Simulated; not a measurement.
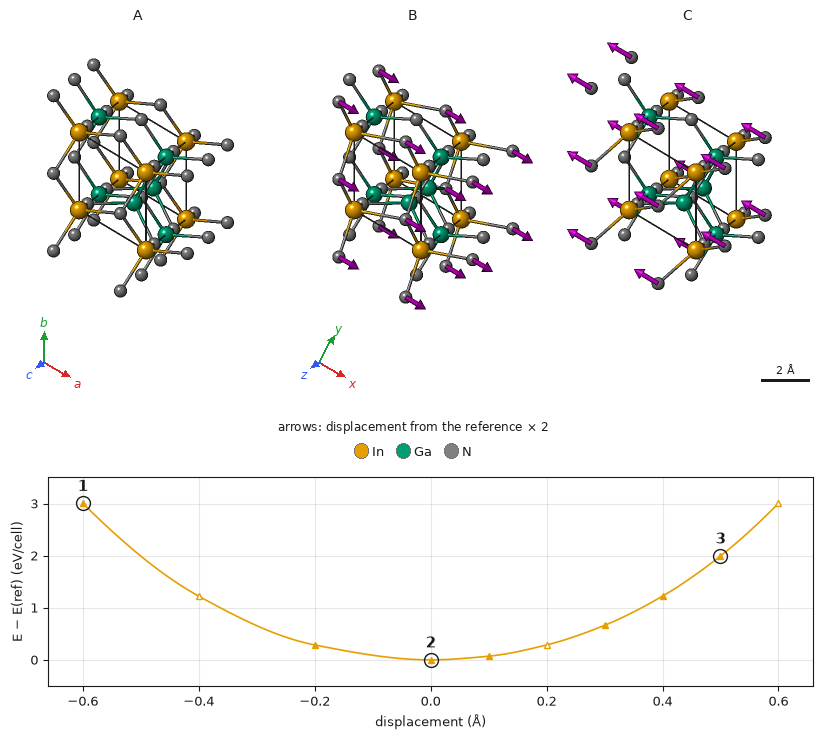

Solid InGa$_{3}$N$_{4}$ (P3m1): an N atom (one in each cell of 8 atoms) is moved along Cartesian [1 0 0], all else fixed. The frames are shuffled; the numbered points of the plot belong to them. Hollow markers are points alike by symmetry, not computed again. A ball-and-stick model of the cell of the calculation, seen along the c axis, with a slight tilt. Purple arrows: displacements from the reference.

Theory: DFT PBEsol, scalar-relativistic, plane waves, PAW. Set-up: plane-wave cutoff 420 eV; k-point mesh 12 × 12 × 4; occupations gaussian; smearing width 0.05 eV; no spin polarisation. Energies (free energies at the smearing named) are counted from the relaxed crystal.

Question: Match the frames to the points.

Answer: Point 1 is frame C (the displacement −0.60 Å, 3.00 eV/cell); 2 is frame A (the displacement 0.00 Å, 0.00 eV/cell); 3 is frame B (the displacement 0.50 Å, 1.99 eV/cell). The lowest computed point lies at the displacement 0.00 Å (0.00 eV/cell). The end points stand at 3.00 eV/cell (−0.60 Å) and 3.00 eV/cell (0.60 Å). A fit over the points gives a curvature at zero of about 14 eV/Å². The well is symmetric. At the highest point the shortest interatomic distance is 1.65 Å, against 1.92 Å in the reference. The distortion takes the space group from P3m1 to P1.

Timing: 7 of the runs behind this (PBEsol single point; inputs of 8 atoms) took 17 to 21 s of wall time each (median 18 s), on 2 threads of AMD EPYC 9R45 (Zen 5) or Arm Neoverse V1. Launch command: `dft run input.yaml --threads 2 --pin off --max-ram 5120MiB --backend cpu --events-out ev --progress --plain --runs-dir out`. The hosts were shared with other jobs. The program was a development build.
